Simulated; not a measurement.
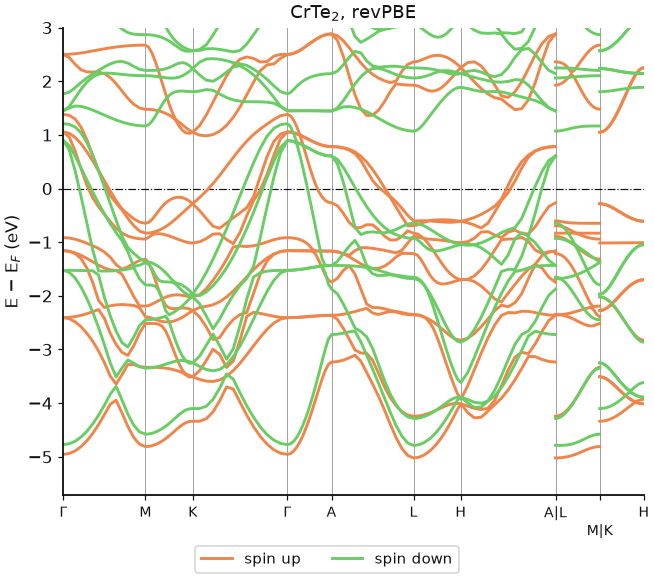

Write a caption that states what the plot shows.

Band structure of CdI2-type CrTe₂, space group P-3m1 (No. 164), 3 atoms in the cell (a = 3.863 Å, c = 6.200 Å (hexagonal axes)). Computed with an electronic-structure code: revPBE, built-in PAW, collinear spin, ferromagnetic start, no spin-orbit coupling, 8×8×5 k mesh, 420 eV cutoff, Fermi-Dirac smearing of 0.05 eV. Energies are counted from the Fermi level.

A metal: 3 spin-up and 3 spin-down bands cross the Fermi level along this path. Bands cross the Fermi level on Γ–M, K–Γ, Γ–A, A–L and H–A, and not on M–K, L–H, L–M and K–H. At A the nearest levels lie 0.27 eV below and 0.61 eV above the Fermi level.

The run ends ferromagnetic, with 2.53 μB a cell. Spin-orbit coupling is left out, which matters for Te. The magnetic state is the one that this start led to; another may lie lower. The PAW data sets were made with another functional. The cell is a database's computed one.

Time and hardware: the revPBE band structure behind this (3 atoms in its input) took 16 s on 2 threads of Arm Neoverse V2, with a peak memory of 0.51 GiB. The host was shared with other jobs. The program was a development build.
